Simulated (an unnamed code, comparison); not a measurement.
System: CaF₂ (fluorite), space group Fm-3m (No. 225).

The given structure:
```yaml
crystal:
  lattice:
    - [0.00000, 2.73100, 2.73100]
    - [2.73100, 0.00000, 2.73100]
    - [2.73100, 2.73100, 0.00000]
  atoms:
    - { symbol: Ca, position: [0.00000, 0.00000, 0.00000] }
    - { symbol: F, position: [0.25000, 0.25000, 0.25000] }
    - { symbol: F, position: [0.75000, 0.75000, 0.75000] }
```

How it was computed, with the unnamed code: density functional and related methods for the ideal system with static nuclei, beside a published experiment.

- measurement temperature: 15 K

The measurement: TE011 dielectric resonator; Bridgman-grown crystal machined into a cylinder.

Settings: LDA: 420 eV, k mesh 8×8×8, own relaxed cell; PBE: 420 eV, k mesh 8×8×8, own relaxed cell; PBEsol: 420 eV, k mesh 8×8×8, own relaxed cell; r2SCAN: 500 eV, k mesh 8×8×8, own relaxed cell.

Where a cell is printed it is the start; the values come from the cell relaxed at the level named.

Describe the result: the static dielectric constant (clamped cell) by several levels of theory beside the measured value. The cases: LDA; PBE; PBEsol; r2SCAN.

The measured value is 6.483 ± 0.026. About equally near: r2SCAN; LDA. From nearest to farthest: r2SCAN 7.212 (+11 %); LDA 7.285 (+12 %); PBEsol 8.091 (+25 %); PBE 8.733 (+35 %). All levels lie above the measurement.

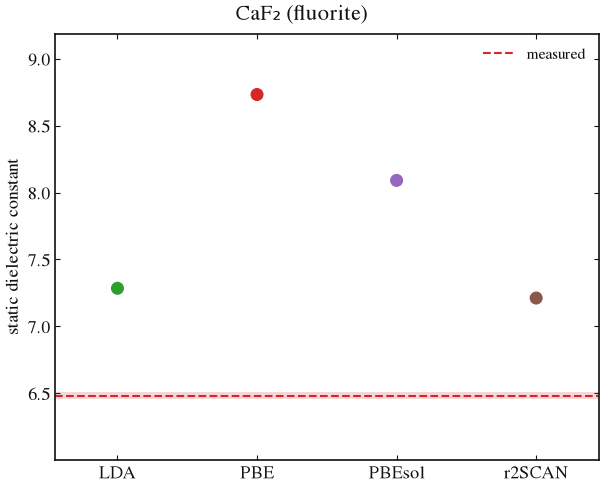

Keep in mind: about the measurement: Microwave value at 29.25 GHz; abstract gives 6.484 at 15 K; uncertainty dominated by sample dimensions; about the measurement and the calculation: same quantity: 29.25 GHz lies far below the lattice modes, and clamped and free cells agree as fluorite is not piezoelectric; runs made as convergence tests (coarser mesh, lower cutoff, thinner slab) are left out here.

Notes kept with the whole set of runs made for this paper; some concern runs or levels that aren't shown here:
- The levels marked 'coarse k mesh' or 'cutoff lowered' are unconverged on purpose, to show what the saving costs.

Time and hardware: 13 of the runs behind this (unnamed code) needed 0.92 s to 5.6 min of wall time each (median 9 s), on 1 to 2 threads of various AMD EPYC, Arm Neoverse and Intel Xeon processors (where recorded). Of these: PBEsol cell relaxation (3 atoms), 1.9 s on one thread; r2SCAN cell relaxation (3 atoms), 3.8 s on 2 threads; PBE+D3(BJ) cell relaxation (3 atoms), 5.4 s on one thread; LDA phonon run, 31 s on 2 threads; r2SCAN phonon run, 45 s on 2 threads; PBEsol phonon run, 3.4 min on one thread. This isn't a like-for-like benchmark. Some hosts were shared, and the unnamed code was a development build.
